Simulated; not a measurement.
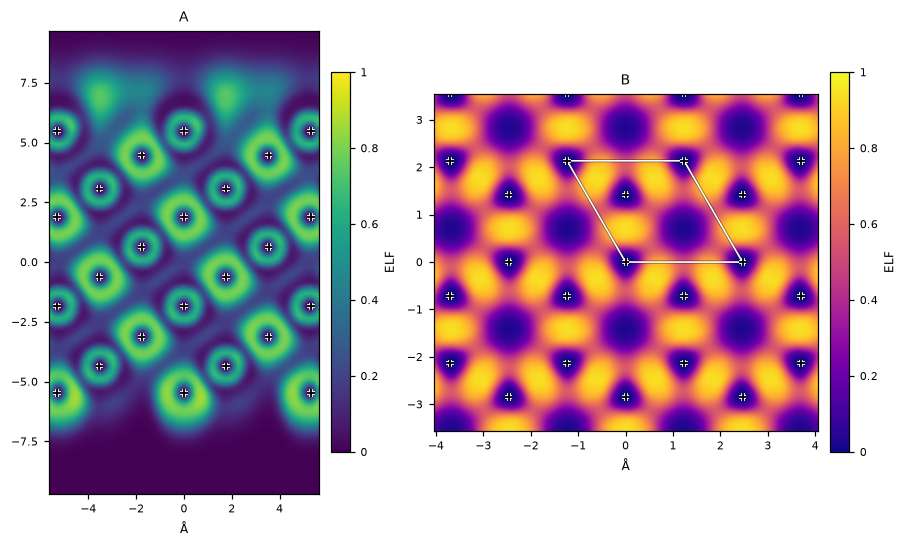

The electron localisation function of 2 systems, each on a plane through atoms (crosses mark nuclei in the plane).

Method: DFT PBE, scalar-relativistic, plane waves, PAW.

System 1: C, the (001) plane of the conventional cell. Space group R-3m; a cell that goes back to a database of computed crystals (as listed there, or changed since), not necessarily the ambient phase.

```cif
data_structure
_symmetry_space_group_name_H-M 'P 1'
_symmetry_Int_Tables_number 1
_cell_length_a 2.4665
_cell_length_b 2.4665
_cell_length_c 25.7270
_cell_angle_alpha 90.000
_cell_angle_beta 90.000
_cell_angle_gamma 120.000
_cell_volume 135.55
loop_
_atom_site_label
_atom_site_type_symbol
_atom_site_fract_x
_atom_site_fract_y
_atom_site_fract_z
_atom_site_occupancy
C1 C 0.66667 0.33333 0.25090 1
C2 C 0.33333 0.66667 0.58423 1
C3 C 0.00000 0.00000 0.91756 1
C4 C 0.00000 0.00000 0.25089 1
C5 C 0.66667 0.33333 0.58423 1
C6 C 0.33333 0.66667 0.91756 1
C7 C 0.66667 0.33333 0.08244 1
C8 C 0.33333 0.66667 0.41577 1
C9 C 0.00000 0.00000 0.74911 1
C10 C 0.00000 0.00000 0.08244 1
C11 C 0.66667 0.33333 0.41577 1
C12 C 0.33333 0.66667 0.74910 1
```

System 2: TiC (slab), the (110) plane of the calculation cell, a cut from vacuum to vacuum. Computed without spin polarisation.

```cif
data_structure
_symmetry_space_group_name_H-M 'P 1'
_symmetry_Int_Tables_number 1
_cell_length_a 3.0638
_cell_length_b 3.0638
_cell_length_c 26.2573
_cell_angle_alpha 90.000
_cell_angle_beta 90.000
_cell_angle_gamma 120.000
_cell_volume 213.46
loop_
_atom_site_label
_atom_site_type_symbol
_atom_site_fract_x
_atom_site_fract_y
_atom_site_fract_z
_atom_site_occupancy
C1 C 0.33333 0.66667 0.29096 1
Ti1 Ti 0.66667 0.33333 0.33347 1
C2 C 0.00000 0.00000 0.38081 1
Ti2 Ti 0.33333 0.66667 0.42922 1
C3 C 0.66667 0.33333 0.47576 1
Ti3 Ti 0.00000 0.00000 0.52368 1
C4 C 0.33333 0.66667 0.57134 1
Ti4 Ti 0.66667 0.33333 0.61681 1
C5 C 0.00000 0.00000 0.66945 1
Ti5 Ti 0.33333 0.66667 0.70849 1
```

Question: Which map belongs to which system?

Answer: Panel A is system 2, TiC: the plane holds C and Ti. Ti–C (2.04 Å): the ELF peaks at about 0.80 in the valence shell of C, 0.7 Å from its nucleus, and is about 0.30 at the midpoint. Panel B is system 1, C: the plane holds C. C–C (1.42 Å): the ELF peaks at about 0.95 between the atoms; a covalent bond.

Wall-clock times: PBE relaxation (10 atoms), 2.3 min on one thread of Intel Xeon Platinum 8488C (Sapphire Rapids); PBE cell relaxation (4 atoms), 5.5 min on one thread of Arm Neoverse V2. Launch command: `dft run input.yaml --threads 1 --pin off --max-ram 2560MiB --backend cpu --events-out ev --progress --plain --runs-dir out`. The times give a sense of scale, and aren't a controlled comparison. The hosts were shared, so the times are rough. The program was a development build.
